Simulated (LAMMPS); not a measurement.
## Geometry relaxation of C

- system: C (2 atoms in the cell)
- method: classical potential CH.rebo (style rebo) (LAMMPS 22 Jul 2025 update 4)

The structure derives from an entry of the Crystallography Open Database. The geometry comes from this level: r2SCAN.

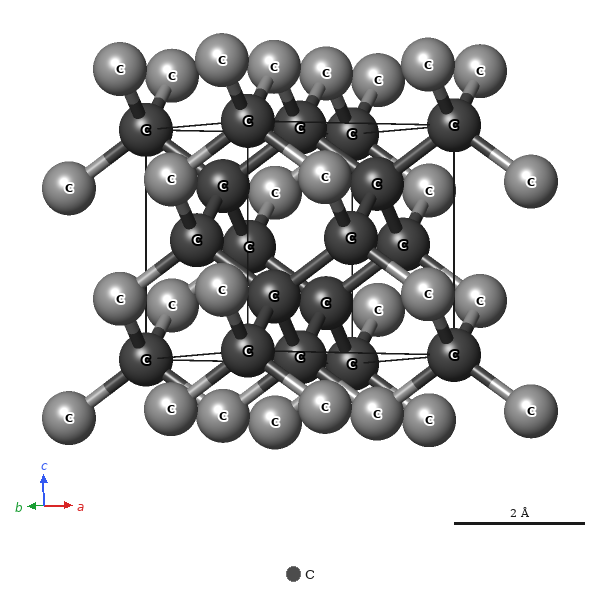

The input geometry (ball-and-stick view of the cell 4 times as large as that of the calculation, set on its symmetry axes, seen at an oblique angle; neighbours outside the cell are drawn fainter).

Input file:
```
units metal
boundary p p p
atom_style atomic
read_data data.lmp
pair_style rebo
pair_coeff * * CH.rebo C
thermo_style custom step pe press pxx pyy pzz pyz pxz pxy vol fmax
thermo_modify format float %.8f
dump 1 all custom 10 dump.lmp id type x y z fx fy fz
dump_modify 1 sort id format float %.8f
thermo 10
fix 1 all box/relax tri 0.0 vmax 0.001
min_style cg
minimize 0.0 1.0e-6 400 4000
minimize 0.0 1.0e-6 400 4000
unfix 1
undump 1
write_dump all custom end.lmp id type x y z modify sort id format float %.8f
run 0
```

File data.lmp:
```
crystal

2 atoms
1 atom types

0.0 2.51747601 xlo xhi
0.0 2.18019818 ylo yhi
0.0 2.05551055 zlo zhi
1.25873800 1.25873800 0.72673272 xy xz yz

Masses

1 12.0110

Atoms

1 1 2.51747601 2.90693090 2.05551055
2 1 1.25873800 0.72673272 0.51387764
```

Hardware: 1 thread of Intel Xeon @ 2.50GHz (Skylake/Cascade Lake), 189 GiB of memory available, shared host.

Run as:
```bash
lmp -in in.lmp -log none -nocite
```

What the program printed:
```
using 1 OpenMP thread(s) per MPI task
Reading data file ...
  triclinic box = (0 0 0) to (2.517476 2.1801982 2.0555106) with tilt (1.258738 1.258738 0.72673272)
WARNING: Triclinic box skew is large. LAMMPS will run inefficiently. (src/src/domain.cpp:221)
  1 by 1 by 1 MPI processor grid
  reading atoms ...
  2 atoms
  read_data CPU = 0.001 seconds
Neighbor list info ...
  max neighbors/atom: 2000, page size: 100000
  master list distance cutoff = 8
  ghost atom cutoff = 8
  binsize = 4, bins = 2 1 1
  1 neighbor lists, perpetual/occasional/extra = 1 0 0
  (1) pair rebo, perpetual
      attributes: full, newton on, ghost
      pair build: full/bin/ghost
      stencil: full/ghost/bin/3d
      bin: standard
Setting up cg style minimization ...
  Unit style    : metal
  Current step  : 0
WARNING: Energy due to 6 extra global DOFs will be included in minimizer energies
 (src/src/min.cpp:222)
Per MPI rank memory allocation (min/avg/max) = 4.964 | 4.964 | 4.964 Mbytes
   Step         PotEng         Press           Pxx            Pyy            Pzz            Pyz            Pxz            Pxy           Volume          Fmax
         0  -14.73966053 20574.29824660 20574.29766634 20574.26795997 20574.32911350 0.02305446 0.02084304 0.02947651 11.28186825 0.00000072
        10  -14.73999328 -0.21461323 -0.15243688 -0.26401803 -0.22738477 -0.01458158 -3.97234175 1.49207009 11.33392079 0.00000485
        13  -14.73999328 -0.00753458 0.01060801 -0.02769660 -0.00551514 0.00846938 0.05814909 -0.05715689 11.33392026 0.00000008
Loop time of 0.0284296 on 1 procs for 13 steps with 2 atoms

50.6% CPU use with 1 MPI tasks x 1 OpenMP threads

Minimization stats:
  Stopping criterion = force tolerance
  Energy initial, next-to-last, final =
      -14.739660526405  -14.7399932822846  -14.7399932822375
  Force two-norm initial, final = 0.25093216 7.3186457e-07
  Force max component initial, final = 0.14487597 5.0302778e-07
  Final line search alpha, max atom move = 1 5.0302778e-07
  Iterations, force evaluations = 13 25

MPI task timing breakdown:
Section |  min time  |  avg time  |  max time  |%varavg| %total
---------------------------------------------------------------
Pair    | 0.023163   | 0.023163   | 0.023163   |   0.0 | 81.47
Neigh   | 0          | 0          | 0          |   0.0 |  0.00
Comm    | 0.00047377 | 0.00047377 | 0.00047377 |   0.0 |  1.67
Output  | 0.003409   | 0.003409   | 0.003409   |   0.0 | 11.99
Modify  | 0          | 0          | 0          |   0.0 |  0.00
Other   |            | 0.001384   |            |       |  4.87

Nlocal:              2 ave           2 max           2 min
Histogram: 1 0 0 0 0 0 0 0 0 0
Nghost:           1239 ave        1239 max        1239 min
Histogram: 1 0 0 0 0 0 0 0 0 0
Neighs:              0 ave           0 max           0 min
Histogram: 1 0 0 0 0 0 0 0 0 0
FullNghs:          760 ave         760 max         760 min
Histogram: 1 0 0 0 0 0 0 0 0 0

Total # of neighbors = 760
Ave neighs/atom = 380
Neighbor list builds = 0
Dangerous builds = 0
Setting up cg style minimization ...
  Unit style    : metal
  Current step  : 13
WARNING: Energy due to 6 extra global DOFs will be included in minimizer energies
 (src/src/min.cpp:222)
Per MPI rank memory allocation (min/avg/max) = 6.215 | 6.215 | 6.215 Mbytes
   Step         PotEng         Press           Pxx            Pyy            Pzz            Pyz            Pxz            Pxy           Volume          Fmax
        13  -14.73999328 -0.00753458 0.01060801 -0.02769660 -0.00551514 0.00846938 0.05814909 -0.05715690 11.33392026 0.00000008
        14  -14.73999328 0.00386591 -0.00596737 0.01572117 0.00184393 -0.00853328 0.00095522 -0.00918661 11.33392023 0.00000006
Loop time of 0.00530797 on 1 procs for 1 steps with 2 atoms

40.0% CPU use with 1 MPI tasks x 1 OpenMP threads

Minimization stats:
  Stopping criterion = force tolerance
  Energy initial, next-to-last, final =
     -14.7399932822375  -14.7399932822375  -14.7399932822375
  Force two-norm initial, final = 7.3295516e-07 1.8212857e-07
  Force max component initial, final = 5.038002e-07 1.1121275e-07
  Final line search alpha, max atom move = 1 1.1121275e-07
  Iterations, force evaluations = 1 2

MPI task timing breakdown:
Section |  min time  |  avg time  |  max time  |%varavg| %total
---------------------------------------------------------------
Pair    | 0.0048953  | 0.0048953  | 0.0048953  |   0.0 | 92.23
Neigh   | 0          | 0          | 0          |   0.0 |  0.00
Comm    | 7.8846e-05 | 7.8846e-05 | 7.8846e-05 |   0.0 |  1.49
Output  | 0          | 0          | 0          |   0.0 |  0.00
Modify  | 0          | 0          | 0          |   0.0 |  0.00
Other   |            | 0.0003338  |            |       |  6.29

Nlocal:              2 ave           2 max           2 min
Histogram: 1 0 0 0 0 0 0 0 0 0
Nghost:           1239 ave        1239 max        1239 min
Histogram: 1 0 0 0 0 0 0 0 0 0
Neighs:              0 ave           0 max           0 min
Histogram: 1 0 0 0 0 0 0 0 0 0
FullNghs:          760 ave         760 max         760 min
Histogram: 1 0 0 0 0 0 0 0 0 0

Total # of neighbors = 760
Ave neighs/atom = 380
Neighbor list builds = 0
Dangerous builds = 0
WARNING: No fixes with time integration, atoms won't move
Setting up Verlet run ...
  Unit style    : metal
  Current step  : 14
  Time step     : 0.001
Per MPI rank memory allocation (min/avg/max) = 3.839 | 3.839 | 3.839 Mbytes
   Step         PotEng         Press           Pxx            Pyy            Pzz            Pyz            Pxz            Pxy           Volume          Fmax
        14  -14.73999328 0.00386591 -0.00596738 0.01572117 0.00184393 -0.00853328 0.00095522 -0.00918661 11.33392023 0.00000006
Loop time of 1.865e-06 on 1 procs for 0 steps with 2 atoms

214.5% CPU use with 1 MPI tasks x 1 OpenMP threads

MPI task timing breakdown:
Section |  min time  |  avg time  |  max time  |%varavg| %total
---------------------------------------------------------------
Pair    | 0          | 0          | 0          |   0.0 |  0.00
Neigh   | 0          | 0          | 0          |   0.0 |  0.00
Comm    | 0          | 0          | 0          |   0.0 |  0.00
Output  | 0          | 0          | 0          |   0.0 |  0.00
Modify  | 0          | 0          | 0          |   0.0 |  0.00
Other   |            | 1.865e-06  |            |       |100.00

Nlocal:              2 ave           2 max           2 min
Histogram: 1 0 0 0 0 0 0 0 0 0
Nghost:           1239 ave        1239 max        1239 min
Histogram: 1 0 0 0 0 0 0 0 0 0
Neighs:              0 ave           0 max           0 min
Histogram: 1 0 0 0 0 0 0 0 0 0
FullNghs:          760 ave         760 max         760 min
Histogram: 1 0 0 0 0 0 0 0 0 0

Total # of neighbors = 760
Ave neighs/atom = 380
Neighbor list builds = 0
Dangerous builds = 0
```

Trajectory as extended XYZ (Å, eV, eV/Å), 4 frames, from step=0 to step=14:
```
2
Lattice="2.5175 0.0000 0.0000 1.2587 2.1802 0.0000 1.2587 0.7267 2.0555" Properties=species:S:1:pos:R:3:forces:R:3 step=0 energy=-14.73966 pressure_GPa=2.06
C     0.0000    0.0000    0.0000    0.0000   0.0000   0.0000
C     1.2587    0.7267    0.5139    0.0000   0.0000   0.0000
2
Lattice="2.5213 0.0000 0.0000 1.2607 2.1835 0.0000 1.2607 0.7278 2.0587" Properties=species:S:1:pos:R:3:forces:R:3 step=10 energy=-14.73999 pressure_GPa=-0.00
C    -0.0019   -0.0017   -0.0016    0.0000   0.0000   0.0000
C     1.2587    0.7262    0.5131    0.0000   0.0000   0.0000
2
Lattice="2.5213 0.0000 0.0000 1.2607 2.1835 0.0000 1.2607 0.7278 2.0587" Properties=species:S:1:pos:R:3:forces:R:3 step=13 energy=-14.73999 pressure_GPa=-0.00
C    -0.0019   -0.0017   -0.0016    0.0000   0.0000   0.0000
C     1.2587    0.7262    0.5131    0.0000   0.0000   0.0000
2
Lattice="2.5213 0.0000 0.0000 1.2607 2.1835 0.0000 1.2607 0.7278 2.0587" Properties=species:S:1:pos:R:3:forces:R:3 step=14 energy=-14.73999 pressure_GPa=0.00
C     1.2587    2.1819   -0.0016    0.0000   0.0000   0.0000
C     1.2587    0.7262    0.5131    0.0000   0.0000   0.0000
```

Summary:

```csv
quantity,value
outcome,converged
space group (tolerance 0.01 Å),Fd-3m (227)
potential energy,−14.7400 eV
pressure,0.00 GPa
final volume,11.33 Å³
final cell,"a = 2.521 Å, b = 2.521 Å, c = 2.521 Å, α = 60.00°, β = 60.00°, γ = 60.00°"
wall time,0.66 s
peak memory,0.029 GiB
```
